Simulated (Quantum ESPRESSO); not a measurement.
System: Li₂TiO₃, space group C2/c, 12 atoms in the primitive cell. The cell is scaled at fixed shape and fractional positions. At 8.74 Å³/atom, a = 5.03 Å, b = 5.03 Å, c = 5.07 Å, α = 101.09°, β = 101.09°, γ = 118.02°. Method: PBE, SSSP 1.3 efficiency PBE, no spin polarisation, no spin-orbit coupling, 7×7×6 k mesh, 748 eV cutoff, Fermi-Dirac smearing of 0.05 eV (Quantum ESPRESSO 7.5).

At 0.3 GPa the lowest conduction levels at the points plotted lie 3.03 eV (Γ) and 3.39 eV (Z) above the valence top at Γ.

### How does each level move from −5.9 GPa to 7.9 GPa?

Γ rises by 0.27 eV and Z rises by 0.31 eV. Straight lines through the points have slopes of +19 at Γ and +22 at Z (meV per GPa). The lowest is the one at Γ, over the whole range.

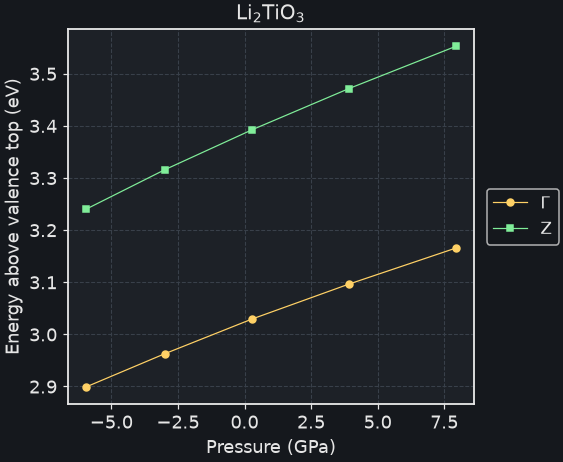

Lowest conduction level at each named k point, counted from the valence-band top at Γ. In reduced coordinates of the cell that was run, Z is (0, 0, −0.5).

```csv
pressure,Γ (eV),Z (eV),volume (Å³/atom)
−5.9 GPa,2.90,3.24,9.08
−3.0 GPa,2.96,3.32,8.91
0.3 GPa,3.03,3.39,8.74
3.9 GPa,3.10,3.47,8.57
7.9 GPa,3.17,3.55,8.39
```

The smallest gap over all k points computed is 2.42, 2.46, 2.51, 2.55 and 2.60 eV in turn; it lies up to 0.57 eV under the lowest value plotted. LDA, GGA and most meta-GGA functionals understate gaps. The cell comes from a database of computed structures, and whether it is the stable form of this composition wasn't checked. A mesh with an odd division misses points of the zone boundary, where a smaller gap can lie.

Run times: 5 timed runs behind this (PBE single point; inputs of 12 atoms) took 2.6 to 3.1 min of wall time each (median 2.7 min), on 2 MPI ranks of Intel Xeon 6975P-C (Granite Rapids). Launch command of the longest: `OMP_NUM_THREADS=1 mpirun -n 2 pw.x -nk 2 -in pw.in > pw.out`. The hosts were shared, so the times are rough.
